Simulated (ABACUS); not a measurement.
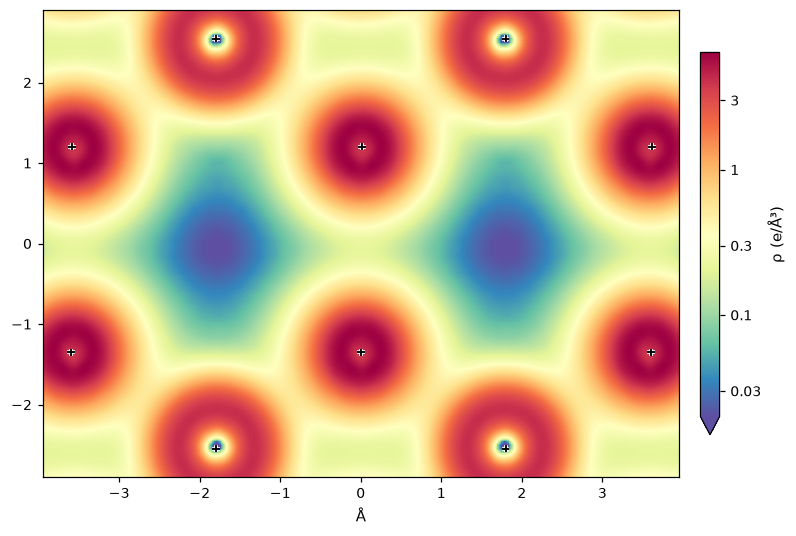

The valence electron density on a plane through atoms (crosses mark nuclei in the plane).

All numbers below come from Kohn-Sham DFT of a periodic cell, PBE, PseudoDojo NC SR 0.4.1 PBE standard in ABACUS 3.10.1.

Candidates:
A. ZrO₂, a = 3.60 Å, b = 3.60 Å, c = 3.60 Å, α = 60.00°, β = 60.00°, γ = 60.00°. Space group P1; a structure from a database of computed crystals, not necessarily the ambient phase; changed on purpose from its base cell (atoms moved at random by about 0.05 A); not relaxed (largest force 0.6 eV/Å); computed pressure about 5 GPa in this cell.
B. HfB, a = 5.66 Å, b = 3.27 Å, c = 3.27 Å, α = 90.00°, β = 125.26°, γ = 90.00°. Space group Cm; changed on purpose from its base cell (atoms moved at random by about 0.05 A); not relaxed (largest force 1.2 eV/Å); computed pressure about 32 GPa in this cell.
C. Ru, a = 2.71 Å, b = 4.28 Å, c = 2.71 Å, α = 90.00°, β = 120.00°, γ = 90.00°. Space group P-1; changed on purpose from its base cell (atoms moved at random by about 0.05 A); not relaxed (largest force 0.4 eV/Å); computed pressure about 7 GPa in this cell.

### Which candidate gave the map?

Candidate A: ZrO₂ on the (101̄) plane of the conventional cell, which holds Zr and O. Zr–O (2.16 Å): the density is about 0.56 e/Å³ at the midpoint. Zr–O (2.26 Å): the density is about 0.44 e/Å³ at the midpoint.

Timing: 3 timed runs behind this (PBE single point; inputs of 2 to 3 atoms) took 13 to 16 s of wall time each, on 4 MPI ranks of AMD EPYC 7B13 (Zen 3) or AMD EPYC 9B14 (Zen 4). Launch command: `OMP_NUM_THREADS=1 mpirun -np 4 abacus > log`. The hosts were shared with other jobs.
